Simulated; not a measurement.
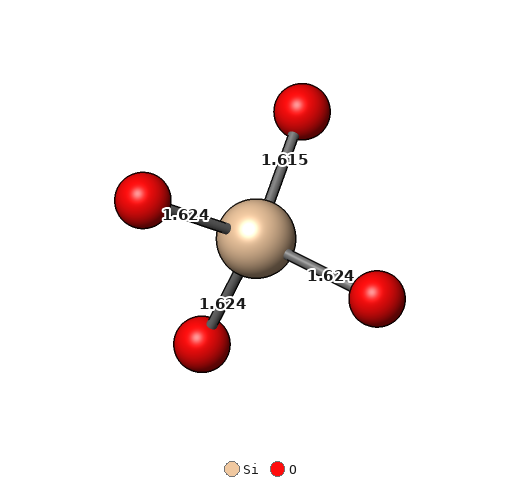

The surroundings of site Si1 (at 0.667, 0.333, 0.937) in SiO2 in space group P6_322, with bond lengths in Å.

Origin of the cell: the end point of a relaxation with DFT PBE, scalar-relativistic, plane waves, PAW.

```
Si O
1.0
     5.09930    0.00000    0.00000
    -2.54965    4.41613    0.00000
     0.00000    0.00000    8.62857
Si O
4 8
Direct
  0.66667 0.33333 0.93720
  0.66667 0.33333 0.56280
  0.33333 0.66667 0.06280
  0.33333 0.66667 0.43720
  0.00000 0.41738 0.00000
  0.41738 0.41738 0.50000
  0.58262 0.00000 0.50000
  0.58262 0.58262 0.00000
  0.00000 0.58262 0.50000
  0.66667 0.33333 0.75000
  0.33333 0.66667 0.25000
  0.41738 0.00000 0.00000
```

Bond valence s = exp((R0 − d)/b), R0 fitted to published crystal structures with b = 0.37 Å; R0 in Å: Si4+–O 1.620.

Question: Calculate the bond-valence sum of Si1 from the bonds drawn.

Answer: 1 × 1.014 + 3 × 0.989 = 3.98 v.u., against a formal valence of 4: a close match.

Question: And over the whole structure?

Answer:
```json
{"site": "Si1", "x, y, z": "0.667, 0.333, 0.937", "formal valence": "+4", "bond-valence sum": "4.00", "difference": "0.00"}
{"site": "O1", "x, y, z": "0.000, 0.417, 0.000", "formal valence": "−2", "bond-valence sum": "1.99", "difference": "-0.01"}
{"site": "O2", "x, y, z": "0.667, 0.333, 0.750", "formal valence": "−2", "bond-valence sum": "2.04", "difference": "0.04"}
```

These sums include all anions within 5 Å. The global instability index (root mean square of the differences over all atoms) is 0.02 v.u.: little strain. Cells relaxed with PBE tend to have slightly long bonds, which would lower such sums; a cell held at other lengths needn't follow.

A run of the PBE cell relaxation behind this (12 atoms in its input) took 62 s (wall time) on 2 threads of Intel Xeon Platinum 8259CL (Skylake/Cascade Lake), with a peak memory of 0.56 GiB. The command was `dft run input.yaml --threads 2 --pin off --max-ram 5120MiB --backend cpu --events-out ev --progress --plain --runs-dir out`. The host was shared, so the time is rough. The program was a development build.
